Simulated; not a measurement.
A series of calculations on TiPd

## 1. Relaxation

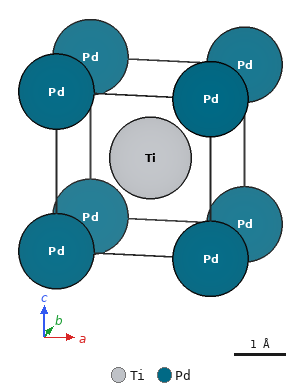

Starting structure of solid TiPd (set up in P4/mmm). Style: spheres-only. Shown: the cell of the calculation, slightly off an axis.

Case: uniaxial strain along c of +3.0 %; a, b and atoms relaxed.

Level of theory: DFT PBE, scalar-relativistic, plane waves, PAW.

Input
```yaml
crystal:
  lattice:
    - [3.1519487649, 0.0, 0.0]
    - [0.0, 3.1519487649, 0.0]
    - [0.0, 0.0, 3.271040028]
  atoms:
    - { symbol: Ti, position: [0.5, 0.5, 0.5] }
    - { symbol: Pd, position: [0.0, 0.0, 0.0] }
basis:
  ecutwfc: 420
kpoints:
  mp_grid: { grid: [14, 14, 14] }
hamiltonian:
  xc: pbe
scf:
  occupations: { method: gaussian, width: 0.1 }
output:
  forces: true
  stress: true
  eigenvalues: true
relax:
  adjacent_minimum: "off"
  f_tol: 0.008
  max_steps: 40
  cell: { stress_tol: 0.05, fix: [c, angles] }
```

> What does the optimiser find from here?

The atoms keep their places relative to the cell (all moves are under 0.005 Å). Cell: a = b 3.152 → 3.121 Å (−1.0 %), c unchanged at 3.271 Å. Volume −2.0 %. Among the contacts that change: Pd2–Pd2 3.152 → 3.121 Å, Ti1–Ti1 3.152 → 3.121 Å, Ti1–Pd2 2.764 → 2.747 Å. The space group stays P4/mmm (No. 123). The energy falls by 2.9 meV per atom in 3 accepted moves (4 points after the start). All forces vanish by symmetry, so only the cell relaxes. The pressure goes from −2.22 to 0.68 GPa. At 1 point the geometry stayed and the basis and grid were re-selected for the new cell (energy shift of 0.1 meV per atom at most each time).

History of the run:

```json
{"step": "0", "E − E(0), meV/atom": "0.00", "pressure, GPa": "-2.22", "volume, Å³/atom": "16.249", "note": ""}
{"step": "1", "E − E(0), meV/atom": "-1.47", "pressure, GPa": "2.92", "volume, Å³/atom": "15.704", "note": ""}
{"step": "2", "E − E(0), meV/atom": "-2.95", "pressure, GPa": "0.58", "volume, Å³/atom": "15.940", "note": ""}
{"step": "3", "E − E(0), meV/atom": "-2.95", "pressure, GPa": "0.67", "volume, Å³/atom": "15.930", "note": ""}
{"step": "4", "E − E(0), meV/atom": "-2.86", "pressure, GPa": "0.68", "volume, Å³/atom": "15.930", "note": "same geometry, new basis"}
```

The end point in the same view:

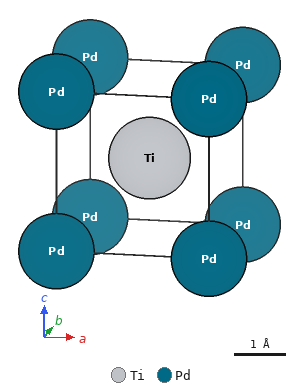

## 2. Relaxation

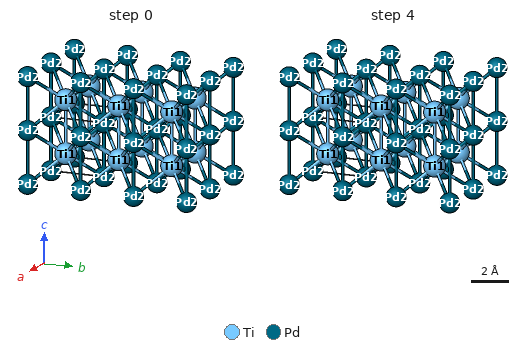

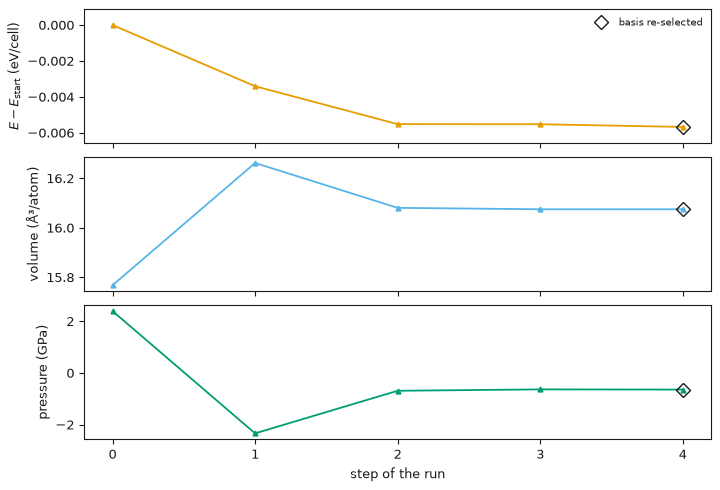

First and last geometry of a relaxation of a crystal of TiPd (set up in P4/mmm), with the history of the run. The picture is a ball-and-stick view of the cell of the calculation, repeated 2 × 3 × 2 with one cell outlined, seen slightly off an axis.

Case: uniaxial strain along c of -3.0 %; a, b and atoms relaxed.

Method: DFT PBE, scalar-relativistic, plane waves, PAW. Settings: plane-wave cutoff 420 eV; k-point mesh 14 × 14 × 14; occupations gaussian; smearing width 0.1 eV; no spin polarisation; cell relaxed at fixed c, angles; force threshold 0.008 eV/Å; at most 40 steps.

**Did the run converge, and what did it change?**

It converged. After 3 accepted moves (4 points after the start) the energy has fallen by 5.7 meV per cell of the calculation. All forces vanish by symmetry, so only the cell relaxes. The pressure goes from 2.39 to −0.64 GPa. At 1 point the geometry stayed and the basis and grid were re-selected for the new cell (energy shift of 0.2 meV per cell of the calculation at most each time). The atoms keep their places relative to the cell (all moves are under 0.005 Å). The volume changes by +1.9 %, with a = b 3.200 → 3.231 Å (+1.0 %), c unchanged at 3.080 Å. Some distances before and after: Ti1–Ti1 3.200 → 3.231 Å, Ti1–Pd2 2.737 → 2.755 Å. The space group stays P4/mmm (No. 123).

## 3. Series

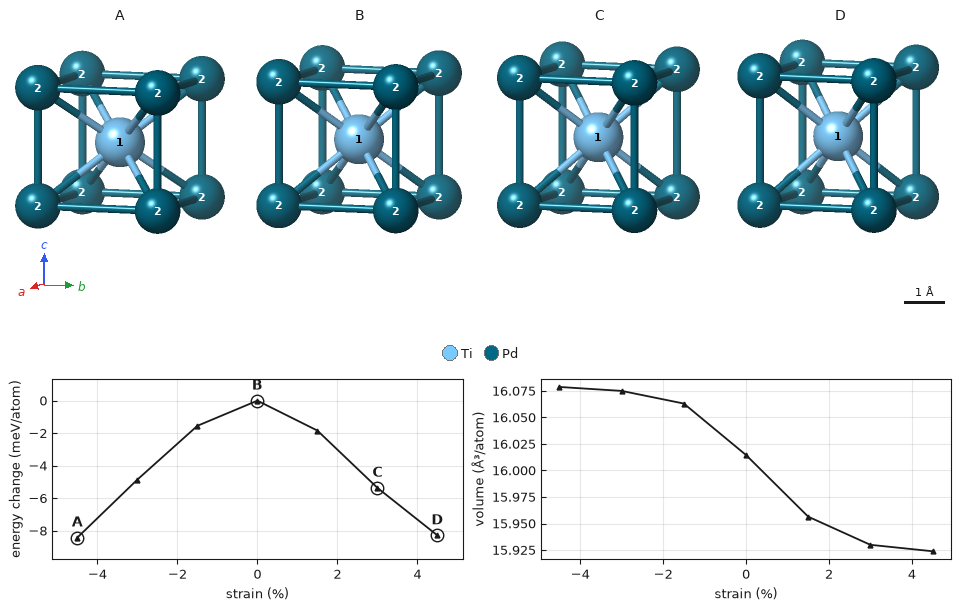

Members of a series of calculations on a crystal of TiPd (set up in Pm-3m), marked on the first curve. The picture is a ball-and-stick view of the cell of the calculation, seen slightly off an axis.

These are results of an electronic-structure code, DFT PBE, scalar-relativistic, plane waves, PAW, not measurements. Settings: plane-wave cutoff 420 eV; k-point mesh 14 × 14 × 14; occupations gaussian; smearing width 0.1 eV; no spin polarisation.

Q: Which kind of strain is it, and how does the structure respond?

A: Uniaxial strain along c; a, b and atoms relaxed. A (strain −4.5 %): energy change −8.4 meV/atom, volume 16.08 Å³ per atom. B (strain 0.0 %): energy change 0.0 meV/atom, volume 16.01 Å³ per atom. C (strain 3.0 %): energy change −5.4 meV/atom, volume 15.93 Å³ per atom. D (strain 4.5 %): energy change −8.3 meV/atom, volume 15.92 Å³ per atom. The rest compares A with D. The volume changes by −1.0 %, with a = b 3.256 → 3.098 Å (−4.9 %), c 3.033 → 3.319 Å (+9.4 %). Among the bonded contacts that change: Ti–Ti 3.033 → 3.319 Å, Pd–Pd 3.033 → 3.319 Å, Ti–Ti 3.256 → 3.098 Å.

Wall times with 2 atoms in the input, where recorded: PBE single point, 3.6 s; PBE cell relaxation (6 runs), 52 to 65 s each. They ran on one thread (processor not recorded). Each time covers all that its run computed. The program was a development build.
